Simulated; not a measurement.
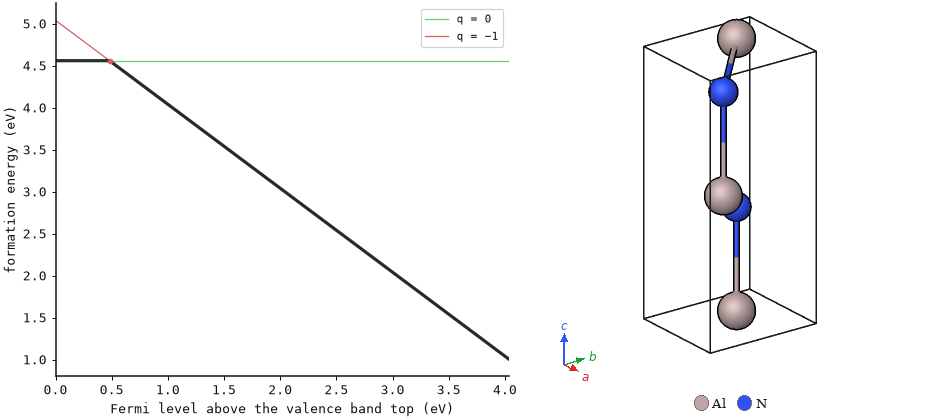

Computed with an electronic-structure code: plane-wave DFT with PAW datasets, no spin-orbit coupling: charge states of a defect in a supercell, each relaxed, energies with the Fermi level at the host's valence band top, point-charge and alignment terms added, levels over that top; states with a carrier in a band of the host get no energy and no level, and a charge is named only where none of them lies lower; host gap over the whole zone. Level: PBE.

```
                setting                         value
host atoms in supercell                            36
            wave cutoff                        420 eV
                 k mesh                         2×2×2
                k shift  (0.5, 0.5, 0.5) (mesh steps)
                xc grid                             2
      gaussian smearing                       0.02 eV
     start displacement                           0 Å
   electrons started on               no chosen atoms
               host gap                      4.034 eV
```

Cell as given: a = 3.130 Å, b = 3.130 Å, c = 5.018 Å, α = 90.00°, β = 90.00°, γ = 120.00°; 4 atoms.

Figure. Formation energy of each charge state against the Fermi level for Zn on Al in AlN. The thick line follows the lowest charge state; the axis spans the host's computed gap. The cell is drawn beside the plot.

The stable charge changes at 0.48 eV (0/−1) above the valence band top. Of the charges run, the lowest is 0 at the valence band top, −1 at mid-gap and −1 at the conduction band bottom, 4.03 eV higher. With the Fermi level at mid-gap the formation energy is 3.0 eV against the elements' standard states.

Caveats: no random start, atoms held to the supercell's symmetry; small supercell.

Wall time of the runs with 36 atoms in the input: PBE single point, 1.8 s; PBE relaxation (2 runs), 8.7 to 32 s each. They ran on 8 threads of Arm Neoverse V2. Launch command: `dft run input.yaml --threads 8 --pin off --max-ram 16384MiB --backend cpu --events-out ev --progress --plain --runs-dir out`. This isn't a like-for-like benchmark. The machines were shared, so the times are rough. The program was a development build.
